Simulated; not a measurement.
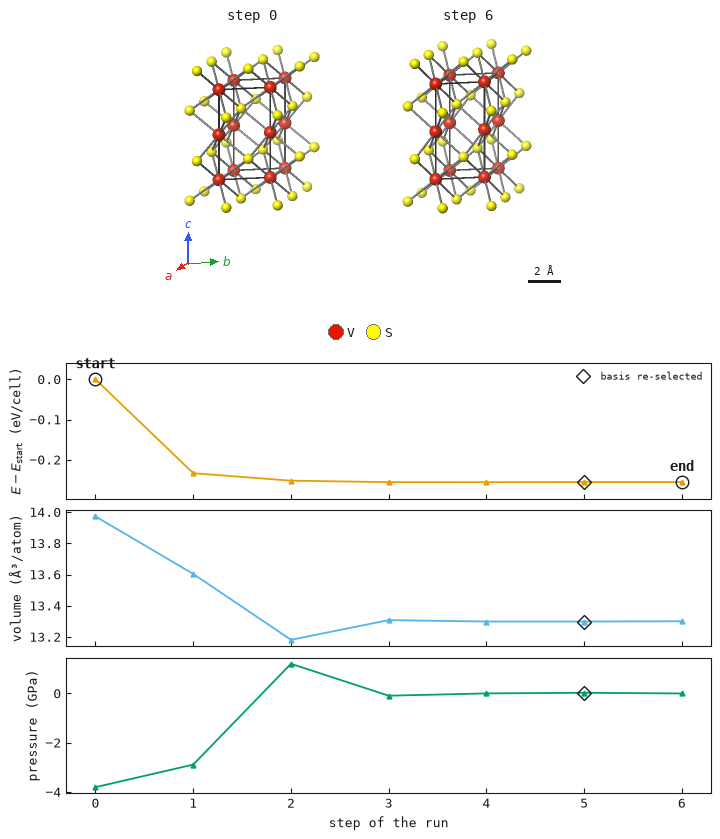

First and last geometry of a relaxation of crystalline VS (set up in P6_3/mmc), with the history of the run. Style: ball-and-stick. Shown: the cell of the calculation, slightly off an axis.

Method: DFT PBE, scalar-relativistic, plane waves, PAW. Settings: plane-wave cutoff 420 eV; k-point mesh 15 × 15 × 8; occupations gaussian; smearing width 0.1 eV; collinear spin; cell and atoms relaxed; force threshold 0.005 eV/Å; at most 80 steps.

> Read the history and describe the run.

The run was cut off at its time limit before it had confirmed the relaxation, so the last structure need not be the relaxed one. No atom moves by more than 0.005 Å relative to the cell. Cell: a = b 3.340 → 3.169 Å (−5.1 %), c 5.785 → 6.117 Å (+5.7 %). Volume −4.8 %. Near-neighbour distances that change, for instance: V–V 2.893 → 3.059 Å, S–V 2.410 → 2.385 Å. Bond angles that change, for instance: V–S–V 73.7° → 79.8°, S–V–S 87.7° → 83.3°, V–S–V 87.7° → 83.3°. The space group stays P6_3/mmc (No. 194). Over 5 accepted moves (6 points after the start) the energy falls by 0.256 eV per cell of the calculation. All forces vanish by symmetry, so only the cell relaxes. The pressure goes from −3.80 to 0.00 GPa. At 1 point the geometry stayed and the basis and grid were re-selected for the new cell (energy shift of 0.2 meV per cell of the calculation at most each time). The program noted that the starting moments weren't kept. The run took of the order of 3 core-minutes on a shared host.
